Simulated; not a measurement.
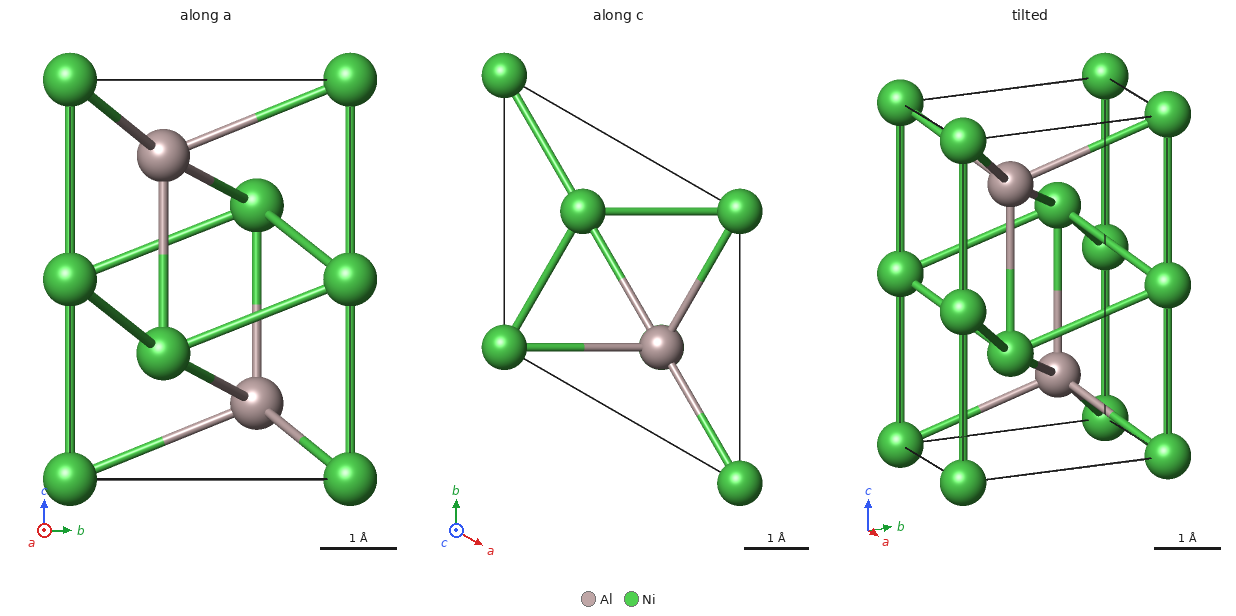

Drawn in the ball-and-stick manner and seen along the a axis, along the c axis and slightly off an axis. Lines trace the edges of the conventional unit cell.

Cell: a = 4.297 Å, b = 4.297 Å, c = 5.302 Å, α = 90.00°, β = 90.00°, γ = 120.00°.

### Formula?

AlNi2. The cell holds 2 Al, 4 Ni, counting shared atoms by their share.

### Which of the 230 space groups is it?

P-3m1 (No. 164), with Al on 2d, Ni on 2d, Ni on 1b and Ni on 1a.

Provenance: a structure listed in the Materials Project. The cell was then strained or its atoms displaced on purpose. The program was used for an electronic-structure calculation on it.

At this level of theory the run's own cell isn't at rest (stretched, at -26 GPa), so its distances can differ from those at equilibrium, the more so the softer the solid.

Run time: the r2SCAN single point behind this (6 atoms in its input) took 46 s of wall time on 2 threads of Arm Neoverse V2, with a peak memory of 0.89 GiB. The host was shared, and the program was a development build.
